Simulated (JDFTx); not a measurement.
# A series of single points on Nb

System: Nb (1 atom in the cell).
Method: Kohn-Sham DFT of a periodic cell, PBE, PseudoDojo-SR-PBE-0.5-standard, no spin polarisation (JDFTx 1.7.0 (patched build)).

The 7 runs differ only in the geometry, by an even scaling of the cell at fixed fractional positions. The structure derives from an entry of the Crystallography Open Database.

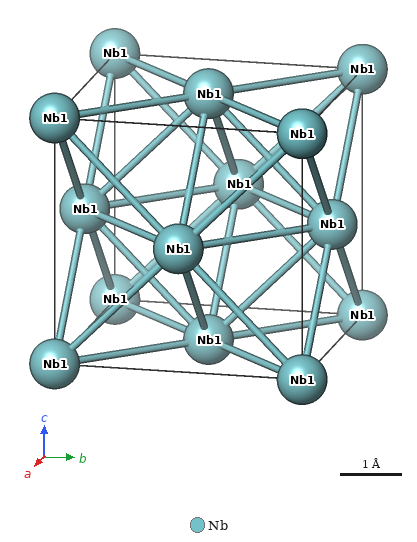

Figure 1. The structure of run 4 (ball-and-stick view of the cell 4 times as large as that of the calculation, set on its symmetry axes, seen slightly off an axis; atoms are numbered from 1 in the order of the input).

### Input of run 4
```
lattice \
    0.0000000000     3.9967707536     3.9967707536 \
    3.9967707536     0.0000000000     3.9967707536 \
    3.9967707536     3.9967707536     0.0000000000
coords-type Lattice
ion Nb     0.0000000000     0.0000000000     0.0000000000 1

ion-species pseudo/Nb.upf
elec-cutoff 41
elec-ex-corr gga-PBE
kpoint-folding 11 11 11
elec-smearing Fermi 0.0018374661
elec-n-bands 12
electronic-SCF nIterations 100 energyDiffThreshold 1e-09
electronic-minimize nIterations 30 energyDiffThreshold 1e-7
forces-output-coords Cartesian

dump-name run.$VAR
dump End Ecomponents EigStats BandEigs Kpoints Forces Stress ElecDensity Dtot KEdensity
```

Command:
```bash
jdftx -c 1 -i Nb.in -o Nb.out
```

Lattice vectors (Å) and fractional positions of run 4:
```
   0.000000    2.115000    2.115000
   2.115000    0.000000    2.115000
   2.115000    2.115000    0.000000
Nb  0.000000  0.000000  0.000000
```

Run 5 differs from it as follows:
```diff
-    0.0000000000     3.9967707536     3.9967707536 \
-    3.9967707536     0.0000000000     3.9967707536 \
-    3.9967707536     3.9967707536     0.0000000000
+    0.0000000000     4.0232402054     4.0232402054 \
+    4.0232402054     0.0000000000     4.0232402054 \
+    4.0232402054     4.0232402054     0.0000000000
```

### Results, with one run withheld

```tsv
run	volume per atom (Å³)	free energy per atom, from the lowest run given (meV)	pressure (GPa)
1	17.786	25.26	9.28
2	18.165	8.07	5.24
3	18.543	0.00	1.56
4	18.922	0.17	−1.75
5	19.300	?	?
6	19.679	22.13	−7.45
7	20.057	42.54	−9.89
```

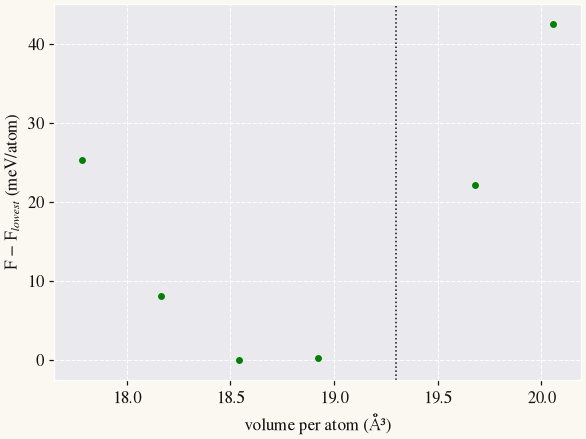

Figure 2. Free energy per atom of the runs given; the dotted line marks run 5.

Fit the runs given and predict run 5.

A cubic polynomial in V^(−2/3) (the Birch–Murnaghan form), fitted to the 6 runs given, misses them by at most 0.01 meV per atom. With x = V^(−2/3) − 0.14128 Å⁻², it reads F = −0.5782 − 1167 x + 1.0733e+06 x² − 1.1795e+05 x³ (meV per atom). At run 5 it gives 7.77 meV per atom, and the run itself gives 7.78. The slope of the fit gives a pressure −dF/dV of −4.69 GPa there, and the run prints −4.75 GPa. The two needn't agree exactly: the fit is approximate, and the printed stress carries an error of its own. The fit has its minimum at 18.723 Å³ per atom, where V d²F/dV² gives 164 GPa: the bulk modulus at this level, since symmetry fixes the shape and the positions.

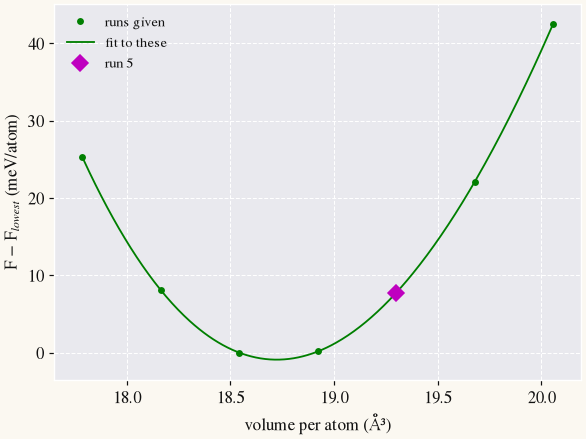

Figure 3. The fit and the withheld run.

### Some lines of the output (run 5)
```
[...]
unit cell volume = 130.244
     Etot =      -57.4364370518430718
        F =      -57.4368920784209394
	HOMO-LUMO gap: +0.001336
	Optical gap  : +0.012895 at state 1 ( [ +0.000000 +0.000000 +0.090909 ] spin 0 )
```

Run times: 7 timed runs behind this (PBE equation of state) took 13 to 27 s of wall time each (median 26 s), on one thread of Intel Xeon Platinum 8375C (Ice Lake). The hosts were shared, so the times are rough.
